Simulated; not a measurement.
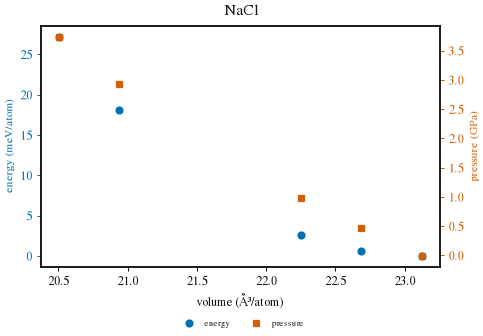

Plotted: energy and pressure against volume for NaCl, space group Fm-3m (No. 225).

Cell as given: a = 3.951 Å, b = 3.951 Å, c = 3.951 Å, α = 60.00°, β = 60.00°, γ = 60.00°; 2 atoms.

Method: all-electron LAPW DFT, no spin polarisation; energies at scaled volumes of the given cell, shape and fractions fixed, counted from the fit's minimum, third-order Birch-Murnaghan fit. Level: PBE.

```csv
setting,value
k mesh,8×8×8
occupations,Fermi–Dirac
smearing width,0.05 eV
potentials,"all electron LAPW, scalar relativistic"
program settings,basis error eV/atom 0.0005
```

The points at volume 21.38 Å³/atom and 21.81 Å³/atom are left out of the plot. What values does the calculation give there?

| volume (Å³/atom) | energy (meV/atom) | pressure (GPa) |
| --- | --- | --- |
| 21.38 | 11.10 | 2.21 |
| 21.81 | 5.99 | 1.56 |

Note: the fit and the printed pressures may not fully agree, or the minimum may lie near the end of the range.

Time and hardware: the PBE equation of state behind this (2 atoms in its input) took 23 s of wall time on one thread of Intel Xeon Platinum 8488C (Sapphire Rapids). The host was shared with other jobs. The program was a development build.
